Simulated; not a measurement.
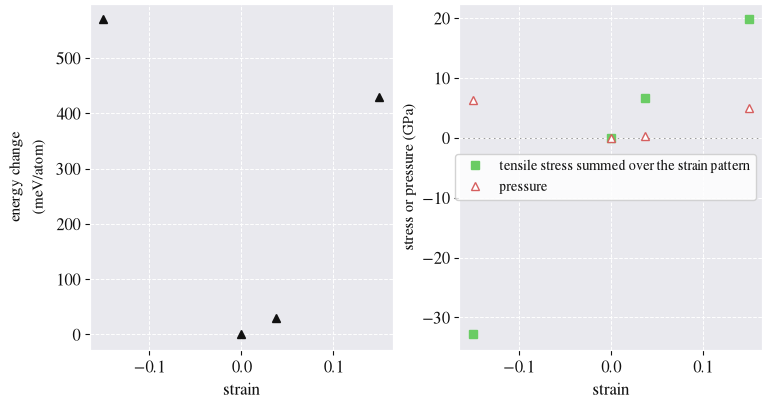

The picture above shows the energy change, tensile stress summed over the strain pattern and pressure against strain for WSe₂, space group P-3m1 (No. 164).

The given structure:
```yaml
crystal:
  lattice:
    - [3.31472, 0.00000, 0.00000]
    - [-1.65736, 2.87063, 0.00000]
    - [0.00000, 0.00000, 24.08179]
  atoms:
    - { symbol: W, position: [0.66667, 0.33333, 0.14239] }
    - { symbol: W, position: [0.33333, 0.66667, 0.85761] }
    - { symbol: Se, position: [0.33333, 0.66667, 0.21135] }
    - { symbol: Se, position: [0.66667, 0.33333, 0.92662] }
    - { symbol: Se, position: [0.33333, 0.66667, 0.07338] }
    - { symbol: Se, position: [0.66667, 0.33333, 0.78865] }
```

Method: homogeneous strain of a crystal along one Voigt pattern with engineering shear, fractional coordinates fixed, by plane-wave density functional theory with PAW datasets, free energies less that of the undisturbed cell, pressure positive in compression; scalar-relativistic. Level: r2SCAN, no spin polarisation.

wave cutoff 500 eV; k mesh 12×12×2; occupations Gaussian; smearing width 0.05 eV; k shift (0, 0, 0) (mesh steps); start relaxed; strain pattern (1, -1, 0, 0, 0, 0) (xx yy zz yz xz xy with engineering shear).

The points at strain −0.0750 and 0.1125 are left out of the plot. What values does the calculation give there?

| strain | energy change (meV/atom) | tensile stress summed over the strain pattern (GPa) | pressure (GPa) |
| --- | --- | --- | --- |
| −0.0750 | 130 | −14.7 | 1.473 |
| 0.1125 | 253 | 16.8 | 2.903 |

Cost: 6 of the runs behind this (r2SCAN single point; inputs of 6 atoms) took 34 to 64 s of wall time each (median 60 s), on one thread of Intel Xeon 6975P-C (Granite Rapids). Launch command: `dft run input.yaml --threads 1 --pin off --max-ram 2560MiB --backend cpu --events-out ev --progress --plain --runs-dir out`. The hosts were shared, and the program was a development build.
